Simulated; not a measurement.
# Run report: WP$_{2}$, single-point calculation (part 2 of 2)

WP$_{2}$ (slab, 24 atoms in the cell); DFT PBEsol, scalar-relativistic, plane waves, PAW, no spin polarisation; cutoff 420 eV, 11×5×1 k-mesh, Gaussian smearing of 0.1 eV. The structure derives from an entry of the Crystallography Open Database.

Geometry of the input (Å; fractional positions):
```
3.1496  0.0000  0.0000
-1.5748  7.4517  0.0000
0.0000  0.0000  28.9901
P  0.7860  0.5720  0.2587
W  0.1691  0.3382  0.2855
W  0.3835  0.7671  0.3017
P  0.0109  0.0219  0.3119
P  0.6739  0.3478  0.3517
P  0.8183  0.6366  0.3583
P  0.0070  0.0140  0.3864
W  0.3901  0.7802  0.4131
W  0.6045  0.2091  0.4294
P  0.2319  0.4639  0.4395
P  0.8949  0.7898  0.4793
P  0.0393  0.0786  0.4860
P  0.2280  0.4560  0.5140
W  0.6111  0.2222  0.5408
W  0.8255  0.6511  0.5570
P  0.4529  0.9059  0.5672
P  0.1159  0.2318  0.6070
P  0.2603  0.5206  0.6136
P  0.4490  0.8980  0.6417
W  0.8321  0.6642  0.6684
W  0.0465  0.0931  0.6847
P  0.6739  0.3479  0.6948
P  0.3369  0.6738  0.7347
P  0.4813  0.9626  0.7413
```

### Output, continued
```
--- Forces (eV/Å), atoms counted from 1 ---
  atom   1  P     -0.00375236    -0.65172901    -0.30232534
  atom   2  W      0.00675271     0.92734678     1.40507008
  atom   3  W     -0.00369367    -0.92641918     1.43572582
  atom   4  P      0.00047089     0.37515300    -1.00372664
  atom   5  P     -0.00032355     0.01530243    -1.07352776
  atom   6  P      0.00023278     0.09615754    -0.44505445
  atom   7  P      0.00007279     0.10042409    -0.09836300
  atom   8  W     -0.00157719     0.14407804    -0.01005599
  atom   9  W      0.00139520    -0.09530425     0.11616689
  atom  10  P     -0.00014688     0.04985562    -0.00188011
  atom  11  P      0.00042667     0.02147588    -0.05882578
  atom  12  P     -0.00011239     0.00264303     0.02161179
  atom  13  P     -0.00007923     0.01235189     0.03531032
  atom  14  W      0.00013798    -0.00244882    -0.18849306
  atom  15  W      0.00034948    -0.18205966     0.02459002
  atom  16  P     -0.00030785     0.03209542     0.07001441
  atom  17  P      0.00042863     0.19869080     0.10687217
  atom  18  P      0.00030607    -0.29546175     0.08168049
  atom  19  P     -0.00012278     0.41021202     0.00902805
  atom  20  W     -0.00230517    -0.00615745    -0.05335787
  atom  21  W      0.00010568     0.59565404     0.12878122
  atom  22  P      0.00037836    -0.54308062    -0.49774432
  atom  23  P      0.00154239    -0.76422981     0.57901091
  atom  24  P     -0.00017844     0.48548977    -0.28047491
  max |Σ_I F_I| component: 3.98e-5 eV/Å
--- Stress (GPa, compression-positive) ---
       -1.558548      -0.001263       0.001626
       -0.001263      -1.762430       0.091807
        0.001626       0.091807      -0.615877
  P = ⅓ Tr σ = -1.3123 GPa (-13.123 kbar)
--- Band table (eV; the first three rows and the last of 28) ---
  k-point 0: bands = ["-68.5624", "-68.5281", "-68.5187", "-68.4906", "-68.4774", "-68.4719", "-68.3893", "-68.3602", "-32.8838", "-32.8823", "-32.8759", "-32.8549", "-32.8518", "-32.8350", "-32.8281", "-32.8279", "-32.8224", "-32.8156", "-32.7947", "-32.7870", "-32.7744", "-32.7521", "-32.7371", "-32.7223", "-32.7122", "-32.6979", "-32.6955", "-32.6885", "-32.6728", "-32.6331", "-32.5944", "-32.4847", "-9.7111", "-9.1827", "-8.4711", "-7.7792", "-7.4913", "-7.3170", "-7.1549", "-6.2958", "-6.2410", "-5.7712", "-5.5504", "-5.1772", "-4.9431", "-4.5575", "-4.4019", "-3.8418", "-1.6757", "-1.5090", "-1.3101", "-0.8205", "-0.4885", "-0.3876", "-0.2240", "-0.1265", "-0.0117", "0.1377", "0.5101", "1.0134", "1.1442", "1.2555", "1.3959", "1.7487", "1.8818", "2.2054", "2.4188", "2.4416", "2.4681", "2.5551", "2.5999", "2.6337", "2.7834", "2.7942", "2.8124", "2.8353", "3.0630", "3.2749", "3.3933", "3.4010", "3.4052", "3.6398", "3.7865", "3.8549", "3.9150", "4.1633", "4.2719", "4.3580", "4.4040", "4.5370", "4.6680", "4.6818", "4.8946", "5.0635", "5.1375", "5.1456", "5.3065", "5.3857", "5.9012", "6.0366", "6.2965", "6.6816", "6.6885", "6.7758", "6.8453", "6.9008", "7.1206", "7.2209", "7.3983", "7.5310", "7.8151", "8.1586", "8.3080", "8.5095", "8.5391", "8.5791", "8.6281", "8.9381", "9.0514", "9.2079"]
  k-point 1: bands = ["-68.5624", "-68.5281", "-68.5187", "-68.4906", "-68.4774", "-68.4719", "-68.3893", "-68.3602", "-32.8830", "-32.8822", "-32.8758", "-32.8550", "-32.8507", "-32.8350", "-32.8281", "-32.8267", "-32.8224", "-32.8155", "-32.7944", "-32.7870", "-32.7744", "-32.7519", "-32.7366", "-32.7234", "-32.7136", "-32.6985", "-32.6953", "-32.6885", "-32.6728", "-32.6332", "-32.5954", "-32.4847", "-9.6047", "-9.0853", "-8.4058", "-8.1592", "-7.7856", "-7.3965", "-7.1996", "-6.2049", "-5.8229", "-5.6915", "-5.3480", "-5.1339", "-4.8479", "-4.7633", "-4.3662", "-3.6409", "-1.7218", "-1.5335", "-1.3415", "-1.1658", "-0.8925", "-0.8102", "-0.4556", "-0.2832", "0.0391", "0.2963", "0.8712", "1.0156", "1.2373", "1.4178", "1.5732", "1.7923", "2.0005", "2.2099", "2.3079", "2.3754", "2.3756", "2.5658", "2.6183", "2.6258", "2.7901", "2.8188", "2.8884", "2.8884", "3.0238", "3.2137", "3.3367", "3.4686", "3.5032", "3.6258", "3.8637", "3.8920", "3.9952", "4.1898", "4.3313", "4.4788", "4.4918", "4.6047", "4.7544", "4.7916", "4.9093", "5.0250", "5.0660", "5.2437", "5.3174", "5.3763", "5.9677", "6.1584", "6.2283", "6.4511", "6.5855", "6.7131", "6.8434", "6.8934", "7.1968", "7.2882", "7.3821", "7.6008", "7.9335", "7.9504", "8.2426", "8.3377", "8.3886", "8.5703", "8.7432", "8.8385", "8.9497", "9.3272"]
  k-point 2: bands = ["-68.5624", "-68.5281", "-68.5187", "-68.4906", "-68.4774", "-68.4719", "-68.3893", "-68.3602", "-32.8821", "-32.8818", "-32.8758", "-32.8550", "-32.8488", "-32.8351", "-32.8281", "-32.8247", "-32.8223", "-32.8155", "-32.7940", "-32.7870", "-32.7743", "-32.7517", "-32.7360", "-32.7252", "-32.7160", "-32.6996", "-32.6951", "-32.6887", "-32.6728", "-32.6335", "-32.5969", "-32.4847", "-9.2937", "-8.8450", "-8.7644", "-8.3167", "-8.1148", "-7.7508", "-7.1225", "-6.0784", "-5.8413", "-5.2611", "-5.0955", "-5.0130", "-4.6939", "-4.6335", "-4.3267", "-3.4170", "-2.0988", "-1.7790", "-1.7449", "-1.5771", "-1.3553", "-0.7363", "-0.6037", "-0.2036", "0.1208", "0.2931", "0.7310", "1.1988", "1.3703", "1.5858", "1.7523", "1.9468", "2.0649", "2.1916", "2.2037", "2.2624", "2.3950", "2.4838", "2.5367", "2.6239", "2.7060", "2.8179", "2.8679", "2.9458", "2.9905", "3.1114", "3.3180", "3.6052", "3.7016", "3.7238", "3.9673", "4.0169", "4.2877", "4.3206", "4.3997", "4.6052", "4.6165", "4.6970", "4.7542", "5.0036", "5.0514", "5.1497", "5.1797", "5.2441", "5.2828", "5.4248", "5.7814", "6.1339", "6.3374", "6.4312", "6.4516", "6.5397", "6.6277", "6.8399", "7.1276", "7.2406", "7.5848", "7.6566", "7.6812", "7.9985", "8.0179", "8.1926", "8.4499", "8.5999", "8.9171", "8.9306", "9.1843", "9.4499"]
  k-point 27: bands = ["-68.5526", "-68.5181", "-68.5089", "-68.4806", "-68.4675", "-68.4620", "-68.3794", "-68.3509", "-33.1197", "-33.1021", "-33.0917", "-33.0828", "-33.0751", "-33.0462", "-32.9337", "-32.8511", "-32.8482", "-32.8405", "-32.8163", "-32.7911", "-32.7603", "-32.7428", "-32.7256", "-32.7235", "-32.7048", "-32.6929", "-32.6845", "-32.6675", "-32.6672", "-32.6594", "-32.6035", "-32.5700", "-7.5102", "-7.3291", "-7.1952", "-7.0416", "-6.7558", "-6.4855", "-6.0046", "-4.6555", "-4.5908", "-4.3990", "-4.1759", "-4.0590", "-4.0040", "-3.8947", "-3.8161", "-2.6564", "-2.0937", "-1.8912", "-1.6135", "-1.4079", "-1.2678", "-1.0809", "-0.9301", "-0.5408", "-0.4115", "-0.3109", "-0.2554", "-0.0874", "0.0820", "0.2116", "0.3055", "0.7441", "0.9199", "1.0945", "1.1271", "1.1677", "1.4347", "1.5504", "1.6263", "1.6717", "1.7222", "1.7643", "1.8402", "1.9856", "2.0545", "2.1200", "2.2366", "2.2526", "2.3424", "2.3881", "2.5222", "2.7229", "2.8116", "3.5157", "3.6901", "3.9088", "4.1087", "4.1819", "4.4557", "4.4944", "4.6922", "5.1627", "5.3616", "5.5528", "5.7078", "5.8243", "6.4540", "6.8042", "7.1977", "7.2783", "7.4303", "7.5866", "7.7560", "7.8199", "7.9247", "8.0025", "8.0606", "8.1249", "8.2086", "8.2553", "8.3019", "8.4148", "8.4566", "8.5383", "8.6271", "8.6997", "8.7334", "8.8209"]
```

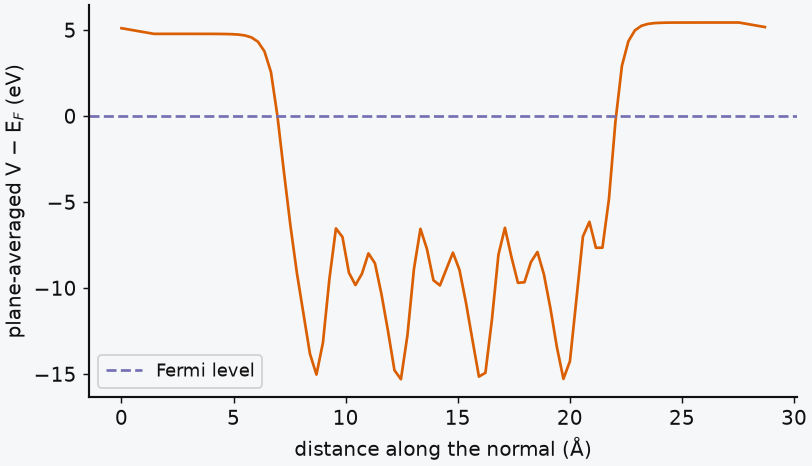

Plane average of the electrostatic potential energy of an electron across the cell, from the Fermi level. The vacuum level lies 5.44 eV above the Fermi level on the upper side and 4.78 eV on the lower.

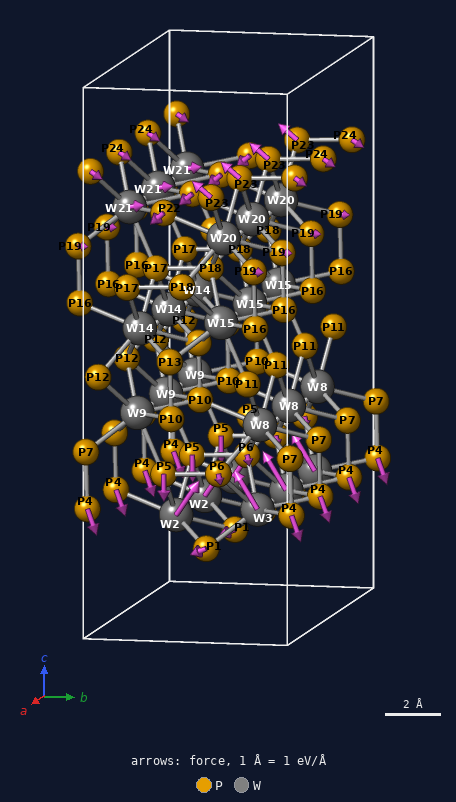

Forces on the atoms as pink arrows (ball-and-stick view of the 3 × 1 repeat of the cell, with the vacuum cut short, seen slightly off an axis; bonded neighbours outside the cell are drawn too; atoms are numbered from 1 in the order of the input); the smallest are left out. The largest act on W3 (1.71 eV/Å); W2 (1.68 eV/Å); P4, P5 (1.07 eV/Å); P23 (0.96 eV/Å), among others. The geometry is not a stationary point of this energy.

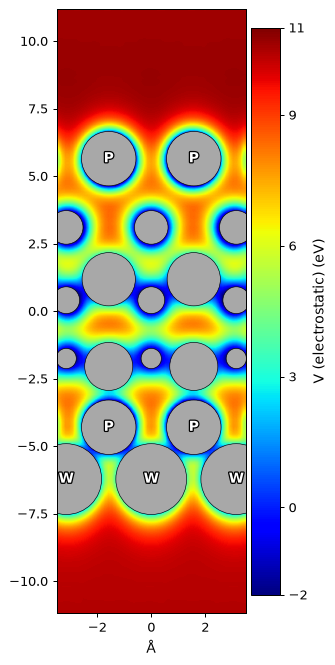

Electrostatic potential (local pseudopotential plus Hartree) felt by an electron on the (010) plane of the calculation cell, a cut from vacuum to vacuum. Grey discs, where drawn, cover atomic cores. The section cuts through W and P sites. The plotted fields are those of the smooth pseudo-waves, so they aren't physical inside the PAW spheres.

The PBEsol single point behind this (24 atoms in its input) took 3.6 min (wall time) on 2 threads of Intel Xeon Platinum 8259CL (Skylake/Cascade Lake), with a peak memory of 2.3 GiB. Launch command: `dft run input.yaml --threads 2 --pin off --max-ram 5120MiB --backend cpu --events-out ev --progress --plain --runs-dir out`. The host was shared, and the program was a development build.
